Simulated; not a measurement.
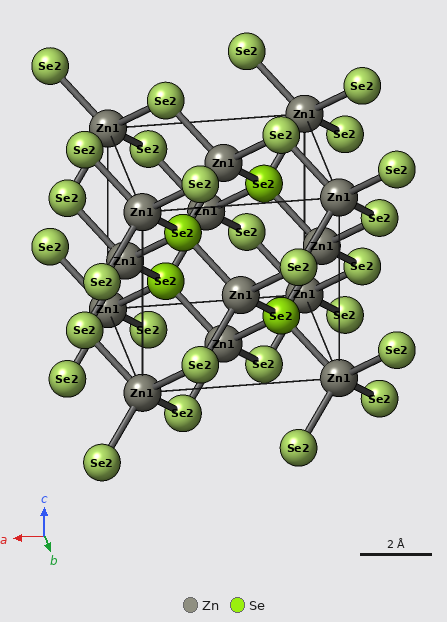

**Figure 1.** The structure as given in the input (ball-and-stick view of the cell 4 times as large as that of the calculation, set on its symmetry axes, seen at an oblique angle; neighbours outside the cell are drawn fainter; atoms are numbered from 1 in the order of the input). Near neighbours in the crystal (not all of them lie inside the picture): Zn has 4 Se at 2.44 Å; Se has 4 Zn at 2.44 Å.

## ZnSe: geometry relaxation

- system: ZnSe (F-43m, 2 atoms in the cell)
- method: DFT PBEsol, scalar-relativistic, plane waves, PAW, no spin polarisation

The structure derives from an entry of the Crystallography Open Database. Figures and captions count atoms from 1; the log counts them from 0 in places.

### The program's output
```
Engine: dft, x86_64-unknown-linux-gnu
Pseudopotentials: kind: paw
Pseudopotential: Zn, paw, valence charge 12, recommended cutoff 420 eV (normal), Zn.paw
Pseudopotential: Se, paw, valence charge 16, recommended cutoff 420 eV (normal), Se.paw
Functional definition: PBEsol
  exchange = pbesol_x
  correlation = pbesol_c
Crystal: 2 atoms, lattice volume = 44.690 Å³
Basis set: ecut = 420 eV, 893 PW (Γ), exchange–correlation on 54×54×54 points (8 copies of the dense FFT grid, shifted against one another)
Bands: 18, of which v1, the nominal top of the filled ones, is band 14 counted from 1 (13 counted from 0)
Symmetry: 24 space group operations
Space group: F-43m (ITA 216), of the structure as read, at distance tolerance 3.5e-5 Å
k-points: 29 of 512 (time reversal used)
Non-local potential: Zn, projectors of the file, l = 0: 2, l = 1: 2, l = 2: 3, l = 3: 1
Non-local potential: Se, projectors of the file, l = 0: 2, l = 1: 2, l = 2: 3, l = 3: 1
PAW form: soft (Blöchl's): semilocal exchange-correlation on the pseudo side does not see the compensation charge
PAW frozen core: Zn, regenerated for the run's functional, and the local potential with it (the file was generated under x = pbe(κ = 0.804, μ = 0.2195149727645171), c = pbe(β = 0.06672455060314922))
PAW frozen core: Se, regenerated for the run's functional, and the local potential with it (the file was generated under x = pbe(κ = 0.804, μ = 0.2195149727645171), c = pbe(β = 0.06672455060314922))
PAW one-centre angular grid: Zn, 590 points (default); XC on 64 Gauss nodes
PAW one-centre angular grid: Se, 590 points (default); XC on 64 Gauss nodes
Initial density: superposition of atomic densities (neutral atoms: chi_scale 0, normalization atom), corrected by the library's trained network
Initial wavefunctions: pseudopotential atomic-orbital guess
Functional: x = pbesol(κ = 0.804, μ = 0.12345679012345678), c = pbesol(β = 0.046)
SCF iter   1: F=—  HF=-8706.456923 eV  |F-HF|=—  |Δ(HF+E_count)|=         —  Δρ=3.95e-3  dr2=6.76e-3  ethr=1.77e-3  ⟨swp⟩=4.9  Hψ=2400  notcnv=0  defer=49
preconditioner: auto → none  [insulator: Δε(μ)=1.210 eV  Ē_g=11.904 eV  n_scr=14 (ndim 8)  ℏωp=23.6 eV  f_vac=0.112  ε∞_Penn≈4.9]
SCF iter   2: F=—  HF=-8706.454557 eV  |F-HF|=—  |Δ(HF+E_count)|=   2.37e-3  Δρ=9.91e-4  dr2=2.68e-4  ethr=2.42e-5  ⟨swp⟩=2.0  Hψ=1065  notcnv=0  defer=53
SCF iter   3: F=—  HF=-8706.454508 eV  |F-HF|=—  |Δ(HF+E_count)|=   4.92e-5  Δρ=8.09e-4  dr2=1.67e-4  ethr=9.58e-7  ⟨swp⟩=2.0  Hψ=818  notcnv=0  defer=53
SCF iter   4: F=—  HF=-8706.454487 eV  |F-HF|=—  |Δ(HF+E_count)|=   2.08e-5  Δρ=2.66e-4  dr2=1.99e-5  ethr=5.95e-7  ⟨swp⟩=2.0  Hψ=688  notcnv=0  defer=8
SCF iter   5: F=—  HF=-8706.454488 eV  |F-HF|=—  |Δ(HF+E_count)|=   9.73e-7  Δρ=6.10e-5  dr2=1.01e-6  ethr=7.10e-8  ⟨swp⟩=2.1  Hψ=622  notcnv=0
SCF iter   6: F=-8706.454489 eV  HF=-8706.454489 eV  |F-HF|=2.19e-8  |Δ(HF+E_count)|=   6.74e-7  Δρ=8.34e-6  dr2=2.00e-8  ethr=3.57e-10  ⟨swp⟩=8.3  Hψ=3893  notcnv=0
SCF 1 converged in 6 iterations: F = -8706.454489 eV  dr2 = 2.00e-8
  greatest PAW one-centre occupation: 1.000 electrons in one spin orbital (limit 2), on the Se atom at site 1 (counted from 0), in its partial waves of l = 2
relax step   1: F+E_penalty+E_count = -8706.45448866 eV  Δ(F+E_penalty+E_count) = +0.000e0 eV  max|allowed force component| = 1.295e-16 eV/Å  Δτ_max = 0.0000 Å  P = +0.010 GPa  Ω = 44.690 Å³  (6 SCF iters, dr2 threshold 1.00e-7 eV, accepted)
Initial density: handed on by an earlier stage of this run
Initial wavefunctions: pseudopotential atomic-orbital guess (no wavefunctions were taken with the density)
iter 1 solved again at ethr=2.18e-8 eV; its pass at ethr=3.10e-3 eV (dr2=6.12e-6 eV) is discarded
SCF iter   1: F=—  HF=-8706.454492 eV  |F-HF|=—  |Δ(HF+E_count)|=         —  Δρ=8.26e-6  dr2=1.98e-8  ethr=2.18e-8  ⟨swp⟩=3.2  Hψ=3781  notcnv=0  defer=52
preconditioner: auto → none  [insulator: Δε(μ)=1.239 eV  Ē_g=11.937 eV  n_scr=14 (ndim 8)  ℏωp=23.6 eV  f_vac=0.103  ε∞_Penn≈4.9]
SCF iter   2: F=—  HF=-8706.454489 eV  |F-HF|=—  |Δ(HF+E_count)|=   3.74e-6  Δρ=4.65e-6  dr2=5.78e-9  ethr=7.09e-11  ⟨swp⟩=2.1  Hψ=914  notcnv=0  defer=22
SCF iter   3: F=—  HF=-8706.454489 eV  |F-HF|=—  |Δ(HF+E_count)|=   9.02e-9  Δρ=1.82e-6  dr2=1.34e-9  ethr=2.06e-11  ⟨swp⟩=2.0  Hψ=772  notcnv=0  defer=22
SCF iter   4: F=—  HF=-8706.454489 eV  |F-HF|=—  |Δ(HF+E_count)|=  4.35e-10  Δρ=4.55e-7  dr2=6.64e-11  ethr=4.79e-12  ⟨swp⟩=2.0  Hψ=755  notcnv=0  defer=22
SCF iter   5: F=—  HF=-8706.454489 eV  |F-HF|=—  |Δ(HF+E_count)|=  2.00e-11  Δρ=6.68e-8  dr2=1.47e-12  ethr=2.37e-13 (applied; sched 1.00e-12)  ⟨swp⟩=2.3  Hψ=893  notcnv=0  defer=22
SCF iter   6: F=-8706.454489 eV  HF=-8706.454489 eV  |F-HF|=1.82e-12  |Δ(HF+E_count)|=  3.64e-12  Δρ=2.26e-8  dr2=1.13e-13  ethr=1.00e-12  ⟨swp⟩=7.1  Hψ=2623  notcnv=0
SCF 2 converged in 6 iterations: F = -8706.454489 eV  dr2 = 1.13e-13
relax step   2: F+E_penalty+E_count = -8706.45448867 eV  Δ(F+E_penalty+E_count) = -4.728e-9 eV  max|allowed force component| = 1.342e-16 eV/Å  Δτ_max = 0.0000 Å  P = +0.010 GPa  Ω = 44.690 Å³  stress off target by 9.82e-3 GPa  SCF on the basis re-selected at this cell (its energy is not comparable with the rows above)  (6 SCF iters)
```

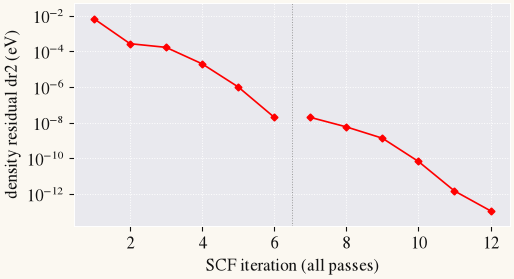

**Figure 2.** Convergence of the self-consistent field: density residual dr2 against the SCF iteration. The dotted lines part the SCF passes of the relaxation: geometry steps, rejected trials and re-solves on a re-selected basis. The passes take 6 and 6 iterations.

```
basis re-selected at this cell: Δ(F+E_penalty+E_count) = -4.728e-9 eV, ΔP = +0.000 GPa vs the last step (what re-selecting the basis moved, of the pressure what is left beyond the Pulay correction that the steps carried, after the strain that the cell walked since its last selection, with what the two solves' SCF thresholds leave and, on support functions, any second-order correction that the steps lacked; it is no measure of the basis error at this ecutwfc). This SCF's stress stands 9.82e-3 GPa from its target on what of the cell is left free (relax.cell.stress_tol is 1.00e-2 GPa) and its largest allowed force component is 1.34e-16 eV/Å (relax.f_tol is 1.00e-3 eV/Å): within both
SCF converged after 6 iterations
Free energy (F): -8706.454489 eV
Harris-Foulkes:  -8706.454489 eV  (|F-HF|=1.82e-12)
Internal energy: -8706.454489 eV  (E = F + TS)
E sigma→0 (E₀):  -8706.454489 eV
Fermi energy:    6.899710 eV
--- Per-component energies (eV) ---
  E_band       = -380.514081
  E_kinetic    = 250.423082
  E_local      = -4367.141097  (includes V_loc(G=0)·N_el)
  E_nonlocal   = 22.591167
  E_hartree    = 2021.326265
  E_xc         = -239.173459
  E_vxc        = -150.838596  (∫ρ·V_xc dr)
  E_paw        = -3658.726863  (= ΣΔE_a)
  E_vpaw       = -178.200241  (= ΣTr[D̂ρ^β])
  E_aug_tail   = -0.000929  (compensation charges beyond the density's cutoff)
  E_ewald      = -2737.558460
  E_core_change = 1.805805  (= ΣΔE_core)
  E_smearing   = -0.000000  (= −TS)
  E_closure    = 0.000000  (closes the sum)
  Σ components = -8706.454489   (vs F -8706.454489, Δ=0.00e0)
--- Forces (eV/Å), atoms counted from 1 ---
  atom   1  Zn     0.00000000    -0.00000000     0.00000000
  atom   2  Se    -0.00000000     0.00000000    -0.00000000
  max |Σ_I F_I| component: 1.39e-16 eV/Å
--- Stress (GPa, compression-positive) ---
        0.009818      -0.000000      -0.000000
        0.000000       0.009818       0.000000
        0.000000       0.000000       0.009818
  P = ⅓ Tr σ = 0.0098 GPa (0.098 kbar)
--- Band table (eV; the first three rows and the last of 29) ---
  k-point 0: bands = ["-40.0499", "-40.0499", "-40.0499", "-40.0451", "-40.0451", "-6.5078", "0.2757", "0.2757", "0.2757", "0.6643", "0.6643", "6.8997", "6.8997", "6.8997", "8.1390", "12.6387", "12.6387", "12.6387"]
  k-point 1: bands = ["-40.0499", "-40.0499", "-40.0499", "-40.0451", "-40.0451", "-6.4027", "0.2804", "0.2923", "0.2923", "0.6627", "0.6627", "5.5399", "6.7408", "6.7408", "9.1476", "12.5735", "12.9002", "12.9002"]
  k-point 2: bands = ["-40.0499", "-40.0498", "-40.0498", "-40.0450", "-40.0450", "-6.1292", "0.3287", "0.3287", "0.3310", "0.6641", "0.6641", "3.7713", "6.4030", "6.4030", "9.6011", "13.2829", "13.2829", "13.4103"]
  k-point 28: bands = ["-40.0498", "-40.0497", "-40.0495", "-40.0451", "-40.0449", "-5.3926", "0.3915", "0.4931", "0.6259", "0.6326", "0.9796", "2.0942", "4.0287", "4.1119", "12.2616", "12.5033", "13.8085", "14.4834"]
--- Relaxed structure (1 steps of the walk, 1 accepted, 1 SCFs on fresh bases) ---
  F+E_penalty+E_count = -8706.45448867 eV   max|allowed force component| = 1.342e-16 eV/Å   (the final SCF, on the basis selected at the relaxed cell)
  cell:  # Å, volume = 44.6895 Å³
    - [0.0, 2.8166002473, 2.8166002473]
    - [2.8166002473, 0.0, 2.8166002473]
    - [2.8166002473, 2.8166002473, 0.0]
  atoms:
    - { symbol: Zn, position: [0.0, 0.0, 0.0] }
    - { symbol: Se, position: [0.25, 0.25, 0.25] }
```

### Trajectory as extended XYZ (Å, eV, eV/Å), 2 frames, from step=1 to step=2
```
2
Lattice="0.0000 2.8166 2.8166 2.8166 0.0000 2.8166 2.8166 2.8166 0.0000" Properties=species:S:1:pos:R:3:forces:R:3 step=1 energy=-8706.45449 pressure_GPa=0.01
Zn    0.0000    0.0000    0.0000    0.0000   0.0000   0.0000
Se    1.4083    1.4083    1.4083    0.0000   0.0000   0.0000
2
Lattice="0.0000 2.8166 2.8166 2.8166 0.0000 2.8166 2.8166 2.8166 0.0000" Properties=species:S:1:pos:R:3:forces:R:3 step=2 energy=-8706.45449 pressure_GPa=0.01
Zn    0.0000    0.0000    0.0000    0.0000   0.0000   0.0000
Se    1.4083    1.4083    1.4083    0.0000   0.0000   0.0000
```

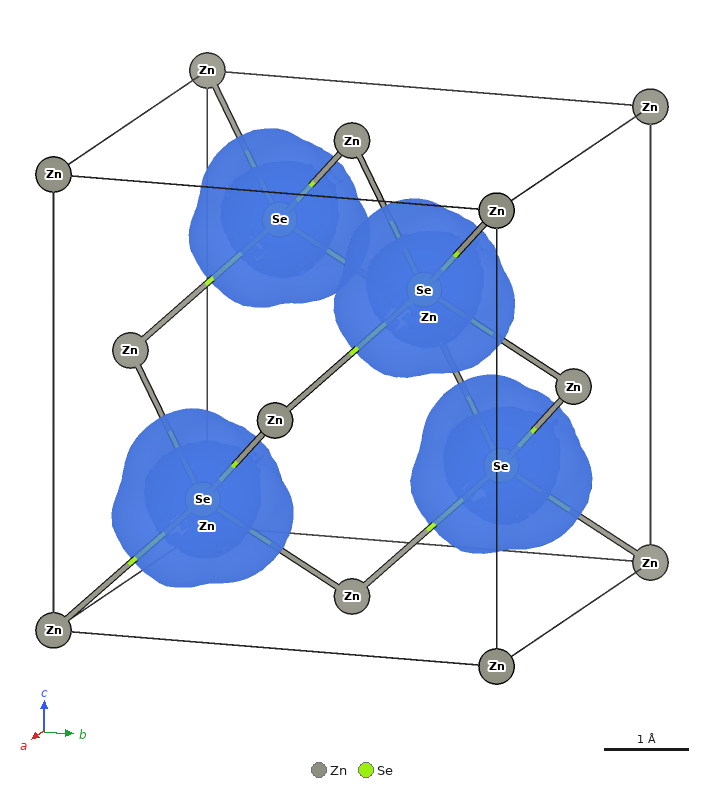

**Figure 3.** Isosurface of the electron localisation function at 0.75 (blue), seen slightly off an axis. Only the valence region is drawn (cores and ρ < 0.01 e/Å³ removed). Sticks mark near contacts. The outline is the cell set on symmetry axes. Along the contacts the grid gives the following. Zn–Se (2.44 Å): the ELF is about 0.60 at the midpoint. The fields are those of the smooth PAW valence density.

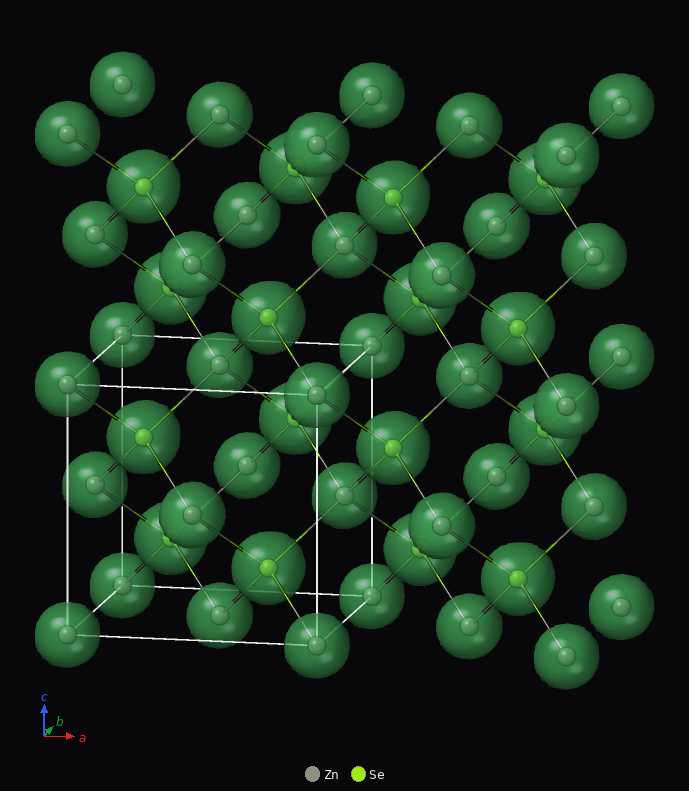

**Figure 4.** Isosurface of the valence charge density (pseudo) at 1 e/Å³ (green), seen slightly off an axis. Sticks mark near contacts. The outline is the cell set on symmetry axes. At this value the density breaks into separate islands; it holds about 70 % of the electrons treated as valence. It is pinched off along the Zn–Se (2.44 Å) contacts. On the grid the lowest density along these lines, outside the cores, is 0.44 e/Å³ (Zn–Se, 2.44 Å).

This output came from the following input.

### The input
```yaml
crystal:
  lattice:
    - [0.0, 2.8166002473, 2.8166002473]
    - [2.8166002473, 0.0, 2.8166002473]
    - [2.8166002473, 2.8166002473, 0.0]
  atoms:
    - { symbol: Zn, position: [0.0, 0.0, 0.0] }
    - { symbol: Se, position: [0.25, 0.25, 0.25] }
basis:
  ecutwfc: 420
kpoints:
  mp_grid: { grid: [8, 8, 8] }
hamiltonian:
  xc: pbesol
scf:
  occupations: { method: fixed }
output:
  forces: true
  stress: true
  eigenvalues: true
  write_density: true
  write_potential: true
  elf: true
  volumetric_format: npy
relax:
  adjacent_minimum: "off"
  f_tol: 0.001
  max_steps: 60
  cell: { stress_tol: 0.01 }
```

Command:
```bash
dft run input.yaml --threads 4 --pin off --max-ram 10240MiB --backend cpu --events-out ev --progress --plain --runs-dir out
```

### Key numbers

- outcome: converged
- space group (tolerance 0.01 Å): F-43m (216)
- electrons treated: 28
- free energy: −8706.4545 eV
- Fermi energy: 6.900 eV
- gap on the k-point mesh: 1.24 eV
- pressure: 0.01 GPa
- final volume: 44.69 Å³
- largest force (length of the vector) at the end: under 0.001 eV/Å
- final cell: a = 3.983 Å, b = 3.983 Å, c = 3.983 Å, α = 60.00°, β = 60.00°, γ = 60.00°
- hardware: 4 threads of AMD EPYC (Zen 3), 189 GiB of memory available, shared host
- wall time: 8.1 s (CPU time 12 s)
- peak memory: 0.38 GiB
